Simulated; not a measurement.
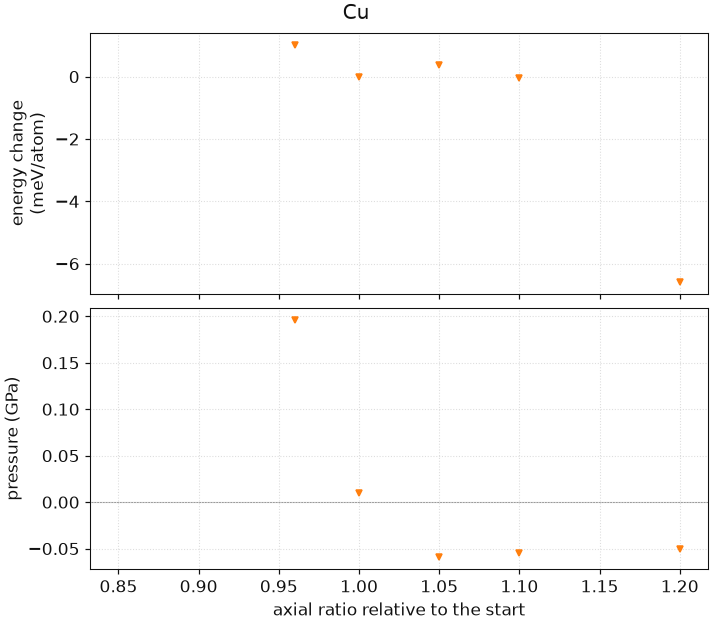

The plot gives the computed energy change and pressure against relative axial ratio for Cu, space group I4/mmm (No. 139).

Starting cell:
```yaml
crystal:
  lattice:
    - [-1.44509, 1.44509, 1.36001]
    - [1.44509, -1.44509, 1.36001]
    - [1.44509, 1.44509, -1.36001]
  atoms:
    - { symbol: Cu, position: [0.00000, 0.00000, 0.00000] }
```

Method: deformation of a crystal at fixed volume, lengths along the axis scaled against those across it, fractional coordinates fixed, by plane-wave density functional theory with PAW datasets, free energies less that of the undisturbed cell, pressure positive in compression; scalar-relativistic. Level: PBEsol, no spin polarisation.

```
       setting                              value
   wave cutoff                             420 eV
        k mesh                           34×34×34
   occupations                           Gaussian
smearing width                            0.15 eV
       k shift             (0, 0, 0) (mesh steps)
         start                            relaxed
          path                         tetragonal
axis direction  (0, 0, 1) (Cartesian unit vector)
```

The points at relative axial ratio 0.85 and 0.92 are left out of the plot. What values does the calculation give there?

```
axial ratio relative to the start  energy change (meV/atom)  pressure (GPa)
                             0.85                     34.05           2.368
                             0.92                      5.56           0.614
```

Limits of the calculation: the atomic fractions, and in a volume scan the shape, are frozen while scaling, which makes layered, chain and framework solids too stiff.

Timing: 7 of the runs behind this (PBEsol single point) took 27 to 38 s of wall time each (median 28 s), on one thread of Arm Neoverse V1. Launch command: `dft run input.yaml --threads 1 --pin off --max-ram 2560MiB --backend cpu --events-out ev --progress --plain --runs-dir out`. The hosts were shared, and the program was a development build.
